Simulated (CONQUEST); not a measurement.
## Single-point calculation, with input and output: AgRh

System: AgRh (P1, 4 atoms in the cell).
Method: Kohn-Sham DFT of a periodic cell, PBEsol, PseudoDojo NC PBEsol, no spin polarisation (CONQUEST 1.3).

The structure derives from a Materials Project entry. It belongs to a series of runs on one base structure; here: atoms moved at random by about 0.05 A.

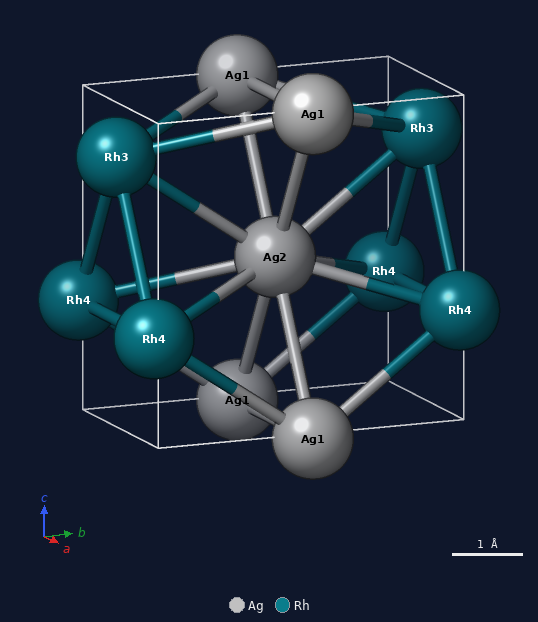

**Figure 1.** The structure as given in the input (ball-and-stick view of the cell of the calculation, seen slightly off an axis; atoms are numbered from 1 in the order of the input). An atom can appear more than once, as a periodic image. Near neighbours in the periodic cell (some may lie outside the picture): Ag has 6 Ag at 2.78 Å and 6 Rh at 2.78 to 2.98 Å; Rh has 6 Ag at 2.78 to 2.98 Å and 6 Rh at 2.78 Å.

Input file:
```
IO.Title AgRh
IO.Coordinates coords.dat
IO.FractionalAtomicCoords T
IO.Iprint 2
IO.Iprint_init 1
General.NumberOfSpecies 2
General.PseudopotentialType hamann
AtomMove.TypeOfRun static
AtomMove.FullStress T
Grid.GridCutoff 120
DM.SolutionMethod diagon
Diag.MPMesh T
Diag.GammaCentred T
Diag.MPMeshX 10
Diag.MPMeshY 6
Diag.MPMeshZ 6
Diag.kT 0.00183747
minE.SCTolerance 1e-6
SC.MaxIters 100
IO.AtomChargeOutput T
%block ChemicalSpeciesLabel
1 107.870 Ag
2 102.910 Rh
%endblock
```

Run on 1 thread of AMD EPYC (Zen 3), 32 GiB of memory available, shared host.

Launched with:
```bash
OMP_NUM_THREADS=1 Conquest
```

Output:
```
Simulation cell dimensions:     5.2489 a0 x     9.0869 a0 x     9.0913 a0

      Atomic coordinates (a0)
         Atom         X         Y         Z  Species
            1    0.0464    4.5748    8.9673        1
            2    2.6709    4.5748    4.4216        1
            3    2.5135    9.0064    7.5973        2
            4    5.1379    9.0064    3.0516        2

         Monkhorst-Pack mesh:  10 x   6 x   6 gamma-centred
        This calculation includes non-local pseudopotentials,
         with a maximum core radius of      7.65940585

    Job title: AgRh
    Job to be run: static calculation

    Ground state search:
      Support functions represented with PAO basis
      1:1 PAO to SF mapping
      Non-spin-polarised electrons
      Solving for the K matrix using diagonalisation
      Using Fermi-Dirac smearing

    Integration grid size:     32 x   48 x   48

    Integration grid spacing:  0.164 a0 x 0.189 a0 x 0.189 a0

    Number of species:  2
    --------------------------------------------------------
    |   #  mass (au)  Charge (e)  SF Rad (a0)  NSF  Label  |
    --------------------------------------------------------
    |   1    107.870      19.000        7.576   19  Ag     |
    |   2    102.910      17.000        7.955   19  Rh     |
    --------------------------------------------------------
          SCF tolerance:                 0.00000100
          SCF iterations:               100

    LibXC version:  6. 2. 2
    Using the GGA functional Perdew, Burke & Ernzerhof SOL
    Using the GGA functional Perdew, Burke & Ernzerhof SOL

           radial cut-off to be used is taken to be max PAO cut-off radius for this species:    7.246516

           greatest ang. mom. for making density from PAOs:  2

           radial cut-off to be used is taken to be max PAO cut-off radius for this species:    7.659406

           greatest ang. mom. for making density from PAOs:  2
    Minimum blocs/proc is     1152. Maximum blocs/proc is     1152
    set_atom_dens: In set_atomic_density, electrons :      72.000000000000
 matrix_size & matrix_size_padH =           76          76

    Screened ion int: energy:    -445.395786747320 Ha

    new_SC_potl: Starting.  Tolerance:  0.10000E-05

    PulayMixSC: Starting Pulay mixing, A_up =  0.500 A_dn =  0.500
    PulayMixSC: Spin non-polarised calculation.
          Harris-Foulkes Energy            :      -544.214055575689486 Ha
          GroundState Energy (E-(1/2)TS)   :      -544.215287091626919 Ha
          Free Energy (E-TS)               :      -544.216518607564353 Ha
          DFT Total Energy                 :      -544.020244754348596 Ha
          Total number of electrons        :        72.000000000000526
    PulayMixSC: Pulay iteration     1 residual:              0.28217E-02
          Harris-Foulkes Energy            :      -544.173895573025447 Ha
          GroundState Energy (E-(1/2)TS)   :      -544.174820753880113 Ha
          Free Energy (E-TS)               :      -544.175745934734778 Ha
          DFT Total Energy                 :      -544.032108096085722 Ha
          Total number of electrons        :        72.000031541411701
    PulayMixSC: Pulay iteration     2 residual:              0.17950E-02
          Harris-Foulkes Energy            :      -544.164278585291299 Ha
          GroundState Energy (E-(1/2)TS)   :      -544.165406463864883 Ha
          Free Energy (E-TS)               :      -544.166534342438467 Ha
          DFT Total Energy                 :      -544.035124313877759 Ha
          Total number of electrons        :        72.000041880461865
    PulayMixSC: Pulay iteration     3 residual:              0.15630E-02
          Harris-Foulkes Energy            :      -544.146070194450544 Ha
          GroundState Energy (E-(1/2)TS)   :      -544.147105549674848 Ha
          Free Energy (E-TS)               :      -544.148140904899265 Ha
          DFT Total Energy                 :      -544.138755575112327 Ha
          Total number of electrons        :        72.000046948185741
    PulayMixSC: Pulay iteration     4 residual:              0.45368E-03
          Harris-Foulkes Energy            :      -544.144745038014889 Ha
          GroundState Energy (E-(1/2)TS)   :      -544.145810577281509 Ha
          Free Energy (E-TS)               :      -544.146876116548242 Ha
          DFT Total Energy                 :      -544.144110564703396 Ha
          Total number of electrons        :        72.000054241004904
    PulayMixSC: Pulay iteration     5 residual:              0.13683E-03
          Harris-Foulkes Energy            :      -544.144599013851462 Ha
          GroundState Energy (E-(1/2)TS)   :      -544.145682001558384 Ha
          Free Energy (E-TS)               :      -544.146764989265307 Ha
          DFT Total Energy                 :      -544.144571339812273 Ha
          Total number of electrons        :        72.000059379813905
    PulayMixSC: Pulay iteration     6 residual:              0.25481E-04
          Harris-Foulkes Energy            :      -544.144598397397885 Ha
          GroundState Energy (E-(1/2)TS)   :      -544.145679306883039 Ha
          Free Energy (E-TS)               :      -544.146760216368307 Ha
          DFT Total Energy                 :      -544.144596850881499 Ha
          Total number of electrons        :        72.000059865963166
    PulayMixSC: Pulay iteration     7 residual:              0.62018E-05
          Harris-Foulkes Energy            :      -544.144599177270152 Ha
          GroundState Energy (E-(1/2)TS)   :      -544.145679544510926 Ha
          Free Energy (E-TS)               :      -544.146759911751701 Ha
          DFT Total Energy                 :      -544.144599112150445 Ha
          Total number of electrons        :        72.000060039052698
    PulayMixSC: Pulay iteration     8 residual:              0.12992E-05
          Harris-Foulkes Energy            :      -544.144599497886588 Ha
          GroundState Energy (E-(1/2)TS)   :      -544.145679767954334 Ha
          Free Energy (E-TS)               :      -544.146760038022080 Ha
          DFT Total Energy                 :      -544.144599496467663 Ha
          Total number of electrons        :        72.000059991162075
    PulayMixSC: Pulay iteration     9 residual:              0.33103E-06
    PulayMixSC: Reached SCF tolerance of  0.33103E-06 after      9 iterations
      | Number of electrons      =        72.000060
      |* band energy as 2Tr[K.H] =       -88.986458376868299 Ha
      |  screened ion-ion energy =      -445.395786747319619 Ha
      |  Ha correction           =         3.887255317288812 Ha
      |  XC correction           =       -13.649610316894968 Ha
      | GS Energy as E-(1/2)TS   =      -544.145679767954334 Ha
      | Free Energy as E-TS      =      -544.146760038022080 Ha
      |* Harris-Foulkes energy   =      -544.144599497886588 Ha
      |* DFT total energy        =      -544.144599496467663 Ha
      |  estimated accuracy      =        -0.000000001418925 Ha

    force: Forces on atoms (Ha/a0)
    force:  Atom   X              Y              Z
    force:     1  -0.0018141583  -0.0082632424   0.0014090578
    force:     2  -0.0018141534  -0.0082632313   0.0014090537
    force:     3   0.0018011101   0.0082201162  -0.0015372712
    force:     4   0.0018011026   0.0082201119  -0.0015372818

    force: Maximum force :        0.00826324(Ha/a0) on atom         1 in y direction
    force: Force Residual:        0.00856549 Ha/a0
    force: Total stress:          8.14109910    -0.31593681     0.39394024 GPa
                            -0.31593681     9.04409484     0.21300698
                             0.39394024     0.21300698     8.54557692
    force: Average pressure:     -8.57692362 GPa

    force: Finished force
    get_E_and_F: Change in energy during last step of electronic optimisation: -0.32062E-06

    BIBLIOGRAPHY: Please consider citing the following references in the conquest.bib file

    CONQUEST:         Bowler2002pt, Miyazaki2004, Nakata2020
    Basis:            Bowler2019
    DM:               Bowler:2006xr
    Pseudopotentials: Hamann2013, Bowler2019
    XC references from LibXC:
```

File coords.dat:
```
    5.2488809850     0.0000000000     0.0000000000
    0.0000000000     9.0869408223     0.0000000000
    0.0000000000     0.0000000000     9.0913285491
4
  0.0088470000   0.5034490000   0.9863560000 1 T T T
  0.5088470000   0.5034490000   0.4863560000 1 T T T
  0.4788575000   0.9911410000   0.8356645000 2 T T T
  0.9788575000   0.9911410000   0.3356645000 2 T T T
```

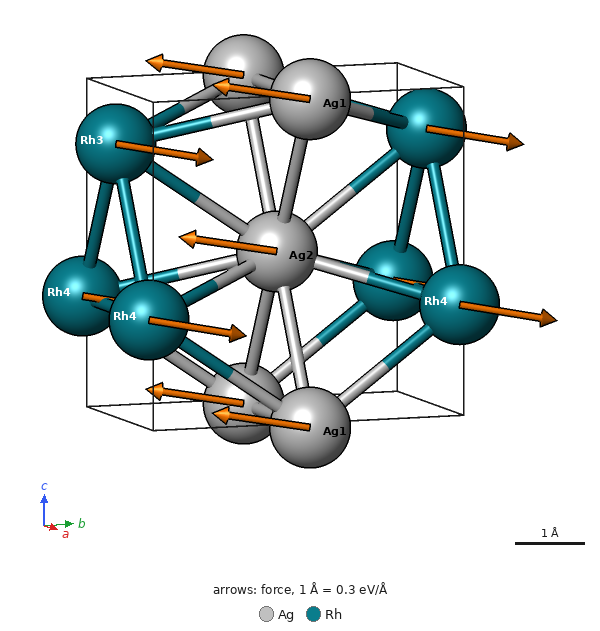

**Figure 2.** Forces on the atoms as orange arrows (ball-and-stick view of the cell of the calculation, seen slightly off an axis; atoms are numbered from 1 in the order of the input). The largest act on Ag1, Ag2 (0.44 eV/Å); Rh3, Rh4 (0.44 eV/Å). The geometry is not a stationary point of this energy.

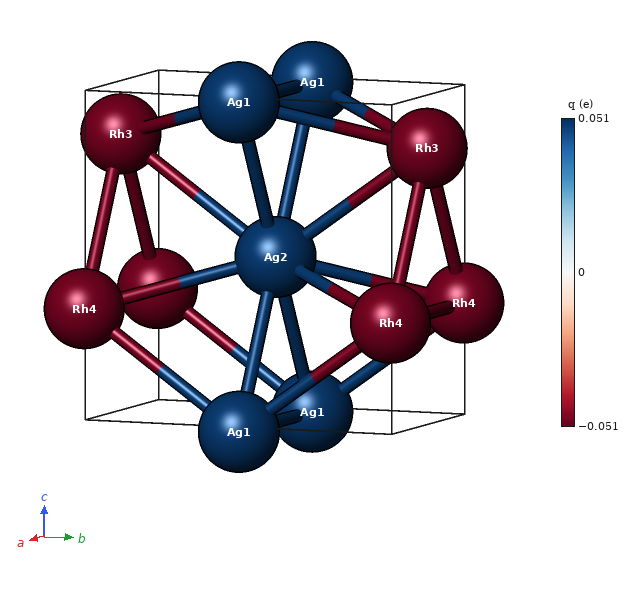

**Figure 3.** Mulliken charges, as the colour of each atom (ball-and-stick view of the cell of the calculation, seen slightly off an axis; atoms are numbered from 1 in the order of the input). By element: Ag +0.05 and Rh −0.05 e.

Summary:

- outcome: converged
- space group (tolerance 0.01 Å): P1 (1)
- electrons treated: 72
- free energy: −14806.9877 eV
- gap on the k-point mesh: none (metallic)
- pressure: −8.58 GPa
- largest force (length of the vector): 0.441 eV/Å
- wall time: 4.4 min
- peak memory: 1 GiB

The cell is under a tension of 8.6 GPa at this level, so it is not at its equilibrium volume.
